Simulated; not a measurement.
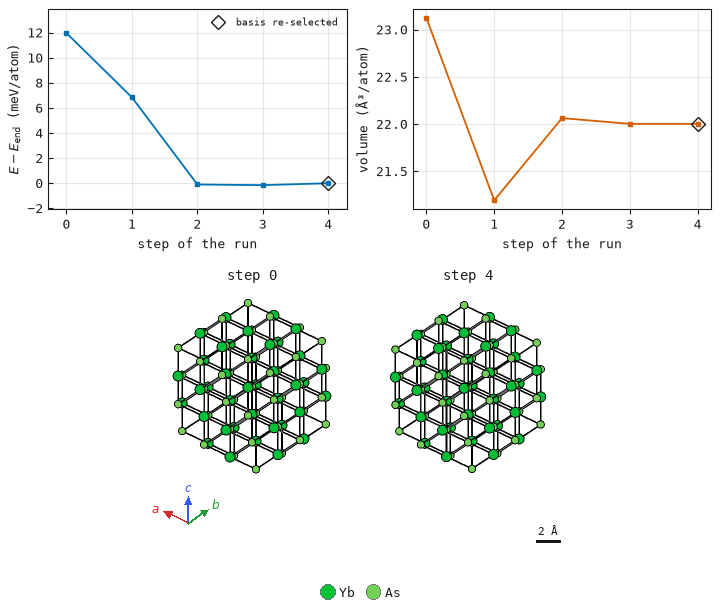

First and last geometry of a relaxation of crystalline YbAs (set up in Fm-3m), with the history of the run. A ball-and-stick model of the conventional cell (4 times the calculation's cell), seen from a free direction. Lengths and directions refer to the drawn axes.

The run lets cell and atoms move.

Theory: Kohn-Sham DFT of a periodic cell, PBEsol with D3(BJ), built-in PAW.

Input file:
```yaml
crystal:
  lattice:
    - [0.0, 2.849, 2.849]
    - [2.849, 0.0, 2.849]
    - [2.849, 2.849, 0.0]
  atoms:
    - { symbol: Yb, position: [0.0, 0.0, 0.0], spin: 1.0 }
    - { symbol: As, position: [0.5, 0.5, 0.5] }
hamiltonian:
  xc: pbesol
  pseudopotentials: { kind: paw }
  dispersion: d3bj
magnetization:
  spin_polarized: true
kpoints:
  mp_grid: { grid: [8, 8, 8] }
scf:
  occupations: { method: fermi_dirac, width: 0.05 }
output:
  forces: true
  stress: true
relax:
  f_tol: 0.01
  max_steps: 40
  cell: { stress_tol: 0.05 }
```

Command:
```bash
dft run input.yaml --threads 2 --pin off --max-ram 5632MiB --backend cpu --events-out ev --progress --plain --runs-dir out
```

> Read the history and describe the run.

It converged. The energy falls by 12.0 meV per atom in 3 accepted moves (4 points after the start). All forces vanish by symmetry, so only the cell relaxes. The pressure goes from −3.26 to −0.02 GPa. At 1 point the geometry stayed and the basis and grid were re-selected for the new cell (energy shift of 0.2 meV per atom at most each time). No atom moves by more than 0.005 Å relative to the cell. The volume changes by −4.9 %, with a = b = c 5.698 → 5.604 Å (−1.6 %). Among the contacts that change: As–Yb 2.849 → 2.802 Å. The space group stays Fm-3m (No. 225). The program noted that the starting moments weren't kept. The run took 16 s on 2 threads of Arm Neoverse V1, on a shared host, peak memory 0.37 GiB.

```tsv
step	E − E(0), meV/atom	pressure, GPa	volume, Å³/atom	note
0	0.00	-3.26	23.125	
1	-5.12	2.92	21.193	
2	-12.07	-0.21	22.064	
3	-12.12	-0.01	22.003	
4	-11.97	-0.02	22.003	same geometry, new basis
```

Limits of the set-up: 4f states are treated without a Hubbard U.
